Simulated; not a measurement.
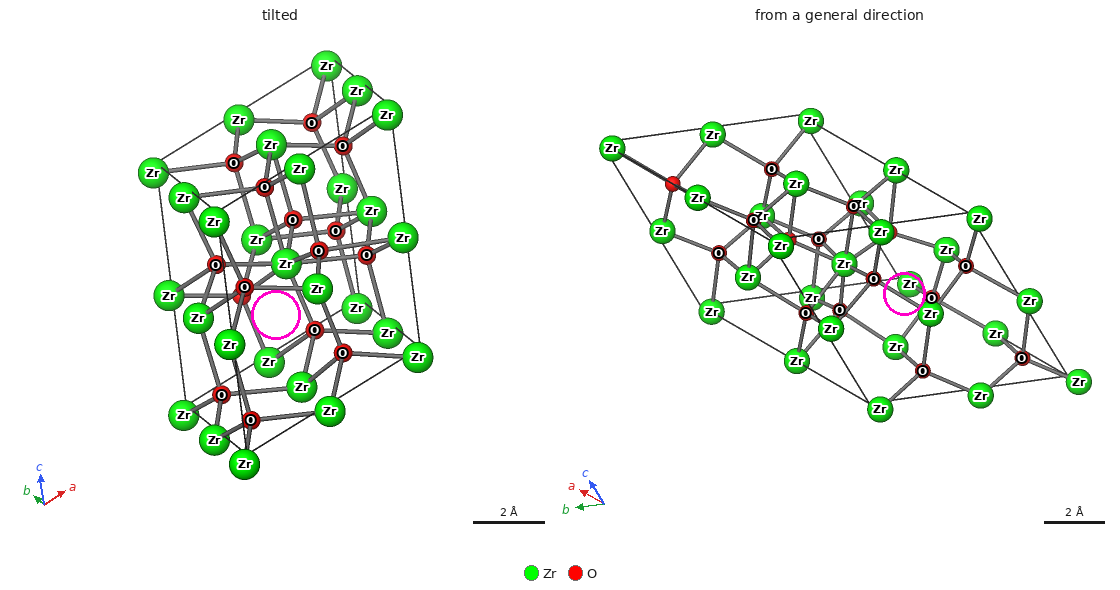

The crystal in a ball-and-stick representation, seen slightly off an axis and from a general direction. The wireframe shows the supercell. The host is ZrO2, in a cell of 24 sites, and the cell carries a charge of +1. A ring marks the defect's site.

Where does the cell differ from the host, and how?

Answer. An oxygen vacancy. Around the empty site lie five O and four Zr at about 2.2 to 2.4 Å.

Level of theory: DFT PBE, scalar-relativistic, plane waves, PAW. Settings were 420 eV cutoff, a 2×2×2 grid in reciprocal space, Gaussian smearing of 0.01 eV, collinear spins.

Is there a net moment in the defective cell?

Answer. Yes, 1.0 μB in the cell.

The atoms were relaxed in the host's cell with the program, DFT PBE, scalar-relativistic, plane waves, PAW.

The PBE relaxation behind this (23 atoms in its input) needed 69 s of wall time on 4 threads of Arm Neoverse V1, with a peak memory of 1.3 GiB. The machine was shared, and the program was a development build.
